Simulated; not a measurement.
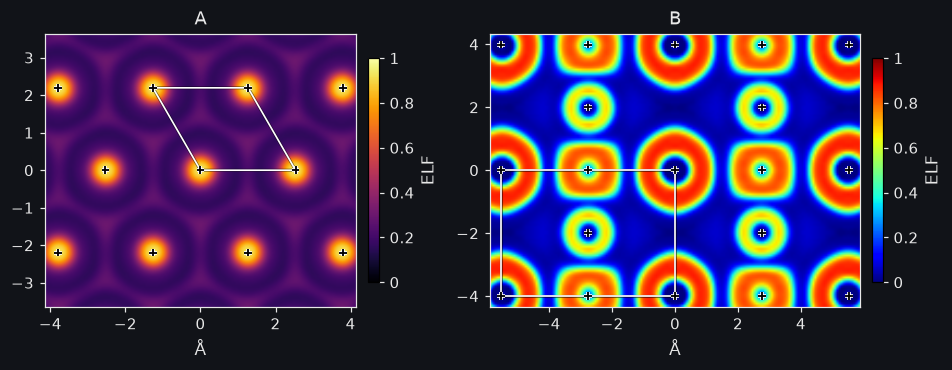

The electron localisation function of 2 systems, each on a plane through atoms (crosses mark nuclei in the plane).

Computed with DFT r2SCAN, scalar-relativistic, plane waves, PAW.

System 1: Cu, the (001) plane of the conventional cell. Space group P6₃/mmc; a structure from a database of computed crystals, not necessarily the ambient phase; changed on purpose from its base cell (strain -0.0200 x Voigt [0, 0, 1, 0, 0, 0], atoms carried along); computed pressure about 4 GPa in this cell; computed without spin polarisation.

```
Cu
1.0
     2.53410    0.00000    0.00000
    -1.26705    2.19459    0.00000
     0.00000    0.00000    4.03032
Cu
2
Direct
  0.33333 0.66667 0.25000
  0.66667 0.33333 0.75000
```

System 2: BaTiO₃, the (010) plane of the conventional cell. Space group Cmmm; changed on purpose from its base cell (strain -0.0400 x Voigt [0, 0, 0, 1, 0, 0], atoms carried along); computed without spin polarisation.

```
Ba Ti O
1.0
     0.00000    3.91416    3.91416
     0.00000    4.07392   -4.07392
    -3.99404    0.00000    0.00000
Ba Ti O
2 2 6
Cartesian
  -1.9970 2.0370 -2.0370
  -1.9970 1.9571 1.9571
  0.0000 0.0000 0.0000
  0.0000 3.9940 -0.0799
  -1.9970 0.0000 0.0000
  -1.9970 3.9940 -0.0799
  0.0000 1.9970 -0.0399
  0.0000 5.9911 -0.1198
  0.0000 4.0340 -2.0769
  0.0000 3.9541 1.9171
```

Q: Match each panel to its system.

A: Panel A is system 1, Cu: the plane holds Cu. Cu–Cu (2.53 Å): the ELF is about 0.20 at the midpoint (no shared electron pair shows on this line). Panel B is system 2, BaTiO₃: the plane holds Ba, Ti and O. Ti–O (2.00 Å): the ELF peaks at about 0.80 in the valence shell of O, 0.6 Å from its nucleus, and is about 0.20 at the midpoint (no shared electron pair shows on this line).

Time and hardware: of two timed runs behind this (r2SCAN single point; inputs of 2 to 5 atoms), the shorter needed 34 s of wall time and the longer 71 s, on one thread of AMD EPYC (Zen 3) or Intel Xeon at 2.5 GHz (Skylake/Cascade Lake). Launch command: `dft run input.yaml --threads 1 --pin off --max-ram 2560MiB --backend cpu --events-out ev --progress --plain --runs-dir out`. The hosts were shared with other jobs. The program was a development build.
